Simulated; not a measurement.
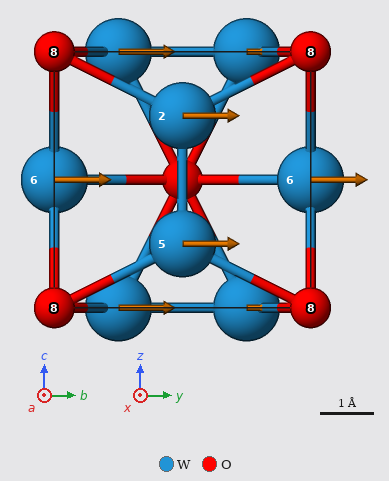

A crystal of W3O (Pm-3n): the whole W sublattice is shifted rigidly, along Cartesian [0 1 0], all else fixed. The picture shows the reference cell. The orange arrows give the direction of positive displacement. Style: ball-and-stick. Shown: the cell of the calculation, along the a axis.

Computed with an electronic-structure code, DFT PBE, scalar-relativistic, plane waves, PAW. (plane-wave cutoff 420 eV; k-point mesh 8 × 8 × 8; occupations gaussian; smearing width 0.15 eV; no spin polarisation). Energies (free energies at the smearing named) are counted from the relaxed crystal.

Input file:
```yaml
crystal:
  lattice:
    - [4.8845028662, 0.0, 0.0]
    - [0.0, 4.8845028662, 0.0]
    - [0.0, 0.0, 4.8845028662]
  atoms:
    - { symbol: W, position: [0.5, 0.75, 0.0] }
    - { symbol: W, position: [0.0, 0.5, 0.75] }
    - { symbol: W, position: [0.25, 0.0, 0.5] }
    - { symbol: W, position: [0.5, 0.25, 0.0] }
    - { symbol: W, position: [0.0, 0.5, 0.25] }
    - { symbol: W, position: [0.75, 0.0, 0.5] }
    - { symbol: O, position: [0.5, 0.5, 0.5] }
    - { symbol: O, position: [0.0, 0.0, 0.0] }
basis:
  ecutwfc: 420
kpoints:
  mp_grid: { grid: [8, 8, 8] }
hamiltonian:
  xc: pbe
scf:
  occupations: { method: gaussian, width: 0.15 }
output:
  forces: true
  stress: true
  eigenvalues: true
```

Run as
```bash
dft run input.yaml --threads 2 --pin off --max-ram 5120MiB --backend cpu --events-out ev --progress --plain --runs-dir out
```

### Predict the energy profile (the displacement: −0.1000, −0.0750, −0.0500, −0.0250, 0.0000, 0.0250, 0.0375, 0.0500, 0.0625, 0.0750, 0.0875, 0.1000 Å).

| displacement (Å) | energy change (meV/cell) |
| --- | --- |
| −0.1000 | −42.4 |
| −0.0750 | −23.9 |
| −0.0500 | −10.6 |
| −0.0250 | −2.7 |
| 0.0000 | 0.0 |
| 0.0250 | −2.7 |
| 0.0375 | −6.0 |
| 0.0500 | −10.6 |
| 0.0625 | −16.6 |
| 0.0750 | −23.9 |
| 0.0875 | −32.5 |
| 0.1000 | −42.4 |

Points that are alike by symmetry were computed once.

Of the computed points the lowest is at the displacement −0.10 Å and 0.10 Å (by symmetry), −42.4 meV/cell. A local maximum lies at 0.00 Å (0.0 meV/cell). The energy is still falling at the end of the range, so the minimum along this coordinate lies there or beyond. The reference isn't the lowest point: the distortion gains at least 42.4 meV/cell. The distortion takes the space group from Pm-3n to P4_2mc.

Timing: 8 of the runs behind this (PBE single point; inputs of 8 atoms) needed 20 to 75 s of wall time each (median 61 s), on 2 threads of AMD EPYC (Zen 3). The hosts were shared, and the program was a development build.
